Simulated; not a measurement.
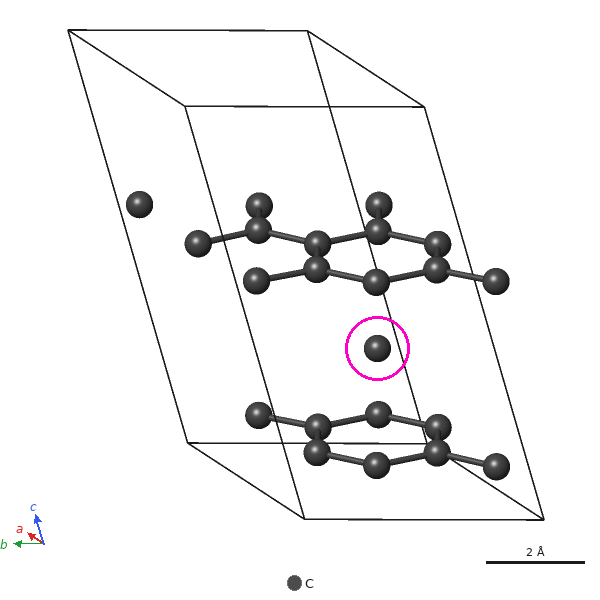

Ball-and-stick drawing of the structure, looking from a general direction. The outline marks the supercell. The host is C, in a cell of 16 sites, and the cell is neutral. A ring marks the defect's site.

**Describe the defect.**

An interstitial carbon atom. It has no bonds drawn to it.

The atoms were relaxed in the host's cell with DFT PBE, scalar-relativistic, plane waves, PAW.

Time and hardware: a run of the PBE relaxation behind this (17 atoms in its input) took 42 s on 4 threads of AMD EPYC 7R43 (Zen 3), with a peak memory of 1.1 GiB. The machine was shared, so the time is rough. The program was a development build.
